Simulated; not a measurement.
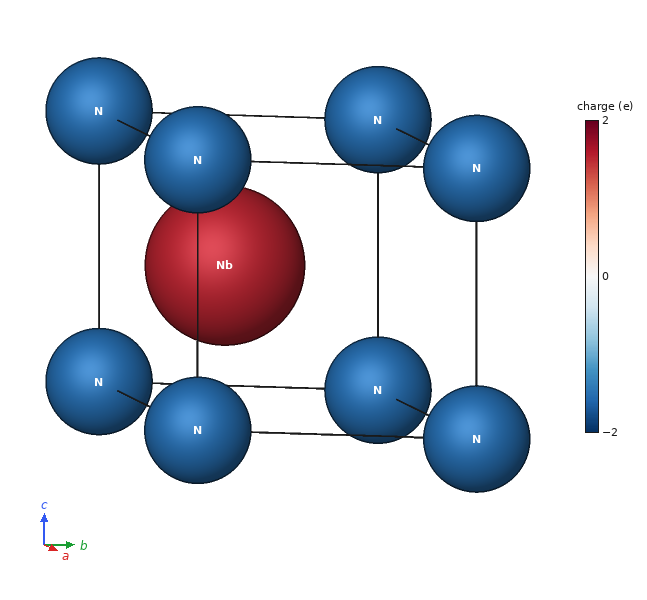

View slightly off an axis, drawn as a spheres-only model. Atoms at the boundary of the simulation cell (the box) are drawn once for each face, edge or corner they touch. The atoms of this NbN cell are coloured by their Bader charge.

Level of theory and settings: DFT, PAW plane waves, PBE, a cutoff energy of 420 eV, k-point mesh 12×12×11, Fermi-Dirac smearing of 0.1 eV, no spin polarisation.

**Interpret the colouring.**

Most positive: Nb; most negative: N. Charges: about Nb +1.5 e; N -1.5 e.

It goes back to a structure as deposited in the Crystallography Open Database, scaled to 98.0 % of the listed volume. The final geometry of a relaxation with DFT, PAW plane waves, PBE is shown.

The run behind this (2 atoms in its input) needed 17 s (wall time) on 2 threads of Arm Neoverse V2. The host was shared, so the time is rough. The program was a development build.
